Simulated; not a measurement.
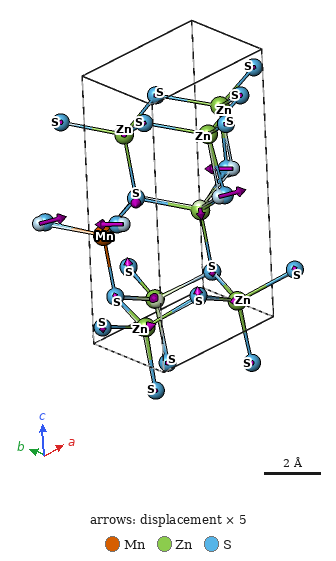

A relaxation of a defect cell of composition MnZn7S9. The starting structure is drawn faded, the final one solid; purple arrows show the displacements, 5 times their true length.

Style: ball-and-stick. Shown: the cell of the calculation, reduced to other axes (origin shifted), slightly off an axis. Lengths and directions refer to the drawn axes.

Case: Mn on a Zn site beside a Zn vacancy, charge +0, atoms relaxed.

Level of theory: DFT PBE, scalar-relativistic, plane waves, PAW. Set-up: plane-wave cutoff 420 eV; k-point mesh 2 × 2 × 2; occupations gaussian; smearing width 0.02 eV; collinear spin; atoms relaxed in a fixed cell; force threshold 0.02 eV/Å; at most 60 steps.

Atoms of which element are displaced furthest, and by how much?

Answer. Sulfur: up to 0.24 Å, against 0.11 Å for zinc.

What did the optimiser do to the structure, and how much energy did it gain?

Answer. Over 5 geometry steps the energy falls by 0.425 eV per cell of the calculation. Largest force component: 0.97 eV/Å at the start, 0.014 eV/Å at the end. The atom that moves furthest is an S atom (0.24 Å along [−2 3 0]). Largest moves by element: S 0.24 Å, Zn 0.11 Å, Mn 0.01 Å. The lattice vectors keep their values. Some distances before and after: Mn–S 2.357 → 2.182 Å, S–Zn 2.357 → 2.431 Å, S–Zn 2.357 → 2.287 Å, Mn–S 2.362 → 2.322 Å. Among the angles between lasting bonds that change: Mn–S–Zn 109.4° → 115.0°, S–Zn–S 109.5° → 104.0°, S–Zn–S 109.6° → 115.1°. Cost: 2 min on 4 threads of Intel(R) Xeon(R) Processor @ 2.70GHz, on a shared host, peak memory 1.4 GiB.

Limits of the set-up: the k-point mesh may be coarse for a cell with partly filled bands; the periodic images lie only 6.7 Å apart, so the values are limited by the cell's size.
